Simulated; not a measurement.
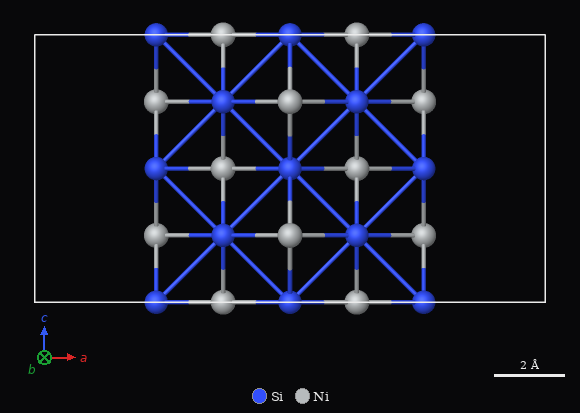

A wire of composition Si2Ni, before the relaxation. A ball-and-stick model of the 2 repeat of the cell, with the vacuum cut short (origin shifted), seen along the b axis.

Case: wire along [1 1 0], 24 atoms a period.

Method: DFT PBE, scalar-relativistic, plane waves, PAW.

Input file:
```yaml
crystal:
  lattice:
    - [16.7, 0.0, 0.0]
    - [0.0, 18.8, 0.0]
    - [0.0, 0.0, 3.8515145923]
  atoms:
    - { symbol: Si, position: [0.2693703837, 0.4637841478, 0.0] }
    - { symbol: Si, position: [0.7306296163, 0.4637841478, 0.0] }
    - { symbol: Si, position: [0.6153148082, 0.7535109655, 0.5] }
    - { symbol: Si, position: [0.6153148082, 0.4637841478, 0.5] }
    - { symbol: Ni, position: [0.6153148082, 0.681079261, 0.0] }
    - { symbol: Ni, position: [0.6153148082, 0.3913524434, 0.0] }
    - { symbol: Si, position: [0.6153148082, 0.6086475566, 0.5] }
    - { symbol: Si, position: [0.6153148082, 0.318920739, 0.5] }
    - { symbol: Si, position: [0.2693703837, 0.6086475566, 0.0] }
    - { symbol: Si, position: [0.7306296163, 0.6086475566, 0.0] }
    - { symbol: Ni, position: [0.5, 0.5362158522, 0.5] }
    - { symbol: Ni, position: [0.5, 0.2464890345, 0.5] }
    - { symbol: Si, position: [0.3846851918, 0.6086475566, 0.5] }
    - { symbol: Si, position: [0.3846851918, 0.318920739, 0.5] }
    - { symbol: Si, position: [0.5, 0.6086475566, 0.0] }
    - { symbol: Si, position: [0.5, 0.318920739, 0.0] }
    - { symbol: Ni, position: [0.2693703837, 0.5362158522, 0.5] }
    - { symbol: Ni, position: [0.7306296163, 0.5362158522, 0.5] }
    - { symbol: Si, position: [0.5, 0.7535109655, 0.0] }
    - { symbol: Si, position: [0.5, 0.4637841478, 0.0] }
    - { symbol: Si, position: [0.3846851918, 0.7535109655, 0.5] }
    - { symbol: Si, position: [0.3846851918, 0.4637841478, 0.5] }
    - { symbol: Ni, position: [0.3846851918, 0.681079261, 0.0] }
    - { symbol: Ni, position: [0.3846851918, 0.3913524434, 0.0] }
basis:
  ecutwfc: 420
kpoints:
  mp_grid: { grid: [1, 1, 14] }
hamiltonian:
  xc: pbe
scf:
  occupations: { method: gaussian, width: 0.05 }
output:
  forces: true
  stress: true
  eigenvalues: true
  populations: true
  write_density: true
  write_potential: true
  elf: true
  volumetric_format: npy
relax:
  adjacent_minimum: "off"
  f_tol: 0.02
  max_steps: 45
  cell: { fix: [a, b, alpha, beta, gamma], stress_tol: 0.03 }
```

Run as
```bash
dft run input.yaml --threads 4 --pin off --max-ram 11264MiB --backend cpu --events-out ev --progress --plain --runs-dir out
```

Q: Predict the outcome.

A: Over 4 accepted moves (6 points after the start) the energy falls by 0.785 eV per cell of the calculation. Largest force component: 1.6 eV/Å at the start, 0.0071 eV/Å at the end. The line search rejected the trial step at point 3 of the run, counted from 0. At 1 point the geometry stayed and the basis and grid were re-selected for the new cell (energy shift of 1.4 meV per cell of the calculation at most each time). The largest moves relative to the centre of the atoms, 0.23 Å, are those of Si3 and Si21. By element the largest moves are Si 0.23 Å, Ni 0.22 Å. Along the periodic axis the drawn cell goes c 7.703 → 7.573 Å (−1.7 %). Some distances before and after: Si19–Si21 2.723 → 2.556 Å, Ni12–Si16 2.359 → 2.226 Å, Si1–Si22 2.723 → 2.610 Å, Ni12–Si14 2.359 → 2.270 Å. Bond angles that change, for instance: Ni5–Si3–Si19 125.3° → 132.7°, Si8–Ni12–Si14 109.5° → 115.7°, Si7–Si3–Si19 90.0° → 95.5°.

Step by step:

```
step  E − E(0), meV/atom  largest force component, eV/Å                      note
   0                0.00                         1.5872                          
   1              -26.13                         0.8852                          
   2              -32.30                         0.2011                          
   3              -32.00                         0.0845                  rejected
   4              -32.75                         0.0241                          
   5              -32.76                         0.0072                          
   6              -32.70                         0.0071  same geometry, new basis
```

The end point in the same view:

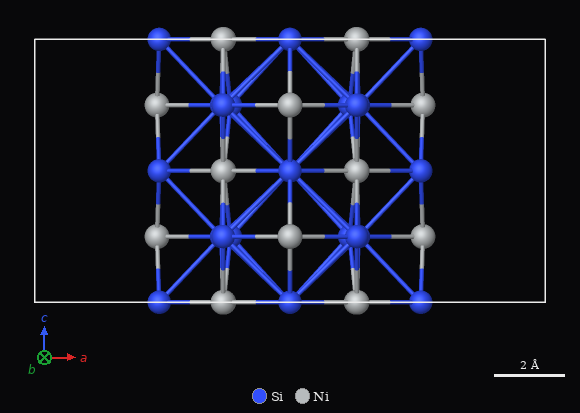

Limits of the set-up: an element that often carries a moment was run without spin polarisation.

The PBE cell relaxation behind this (24 atoms in its input) took 8.1 min of wall time on 4 threads of Intel Xeon at 2.7 GHz, with a peak memory of 3.4 GiB. The host was shared, and the program was a development build.
